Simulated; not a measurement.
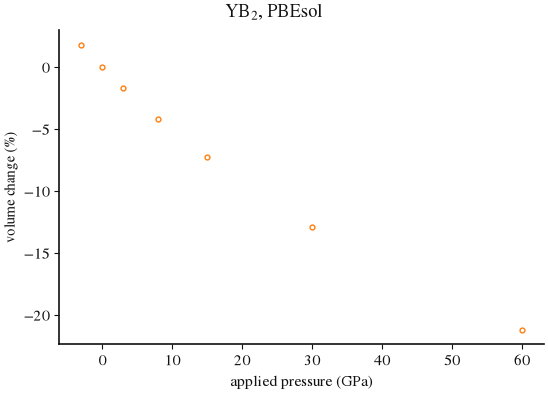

The picture above shows the volume change against applied pressure for YB₂, space group P6/mmm (No. 191).

The given structure:
```
CELL_PARAMETERS angstrom
3.27250 0.00000 0.00000
-1.63630 2.83410 0.00000
0.00000 0.00000 3.82580
ATOMIC_POSITIONS crystal
Y 0.00000 0.00000 0.00000
B 0.33333 0.66667 0.50000
B 0.66667 0.33333 0.50000
```

Calculation: volume, enthalpy and cell of a crystal along a series of hydrostatic pressures at zero temperature, keeping its symmetry; changes are against the given cell; the k mesh follows the cell and the gap; plane waves with PAW datasets, Γ-centred k mesh; energies extrapolated to zero smearing. Level: PBEsol, no spin polarisation.

- wave cutoff: 420 eV
- occupations: Gaussian
- k mesh at zero pressure: 15×15×12
- smearing width at zero pressure: 0.1 eV

From this curve and the settings, what does the calculation give for the change of a, change of c and enthalpy change at the same points?

The change of a falls from 0.61 % at applied pressure −3 GPa to −8.06 % at 60 GPa. The change of c falls from 0.57 % at applied pressure −3 GPa to −6.77 % at 60 GPa. The enthalpy change rises from −0.22 eV/atom at applied pressure −3 GPa to 3.89 eV/atom at 60 GPa.

```json
{"applied pressure (GPa)": "-3", "change of a (%)": "0.61", "change of c (%)": "0.57", "enthalpy change (eV/atom)": "-0.22"}
{"applied pressure (GPa)": "0", "change of a (%)": "0.00", "change of c (%)": "0.00", "enthalpy change (eV/atom)": "0.00"}
{"applied pressure (GPa)": "3", "change of a (%)": "-0.58", "change of c (%)": "-0.53", "enthalpy change (eV/atom)": "0.22"}
{"applied pressure (GPa)": "8", "change of a (%)": "-1.44", "change of c (%)": "-1.38", "enthalpy change (eV/atom)": "0.58"}
{"applied pressure (GPa)": "15", "change of a (%)": "-2.55", "change of c (%)": "-2.38", "enthalpy change (eV/atom)": "1.06"}
{"applied pressure (GPa)": "30", "change of a (%)": "-4.67", "change of c (%)": "-4.18", "enthalpy change (eV/atom)": "2.06"}
{"applied pressure (GPa)": "60", "change of a (%)": "-8.06", "change of c (%)": "-6.77", "enthalpy change (eV/atom)": "3.89"}
```

Timing: 7 timed runs behind this (inputs of 3 atoms) needed 32 to 49 s of wall time each (median 38 s), on one thread (processor not recorded). For example: PBEsol cell relaxation, 32 s. The program was a development build.
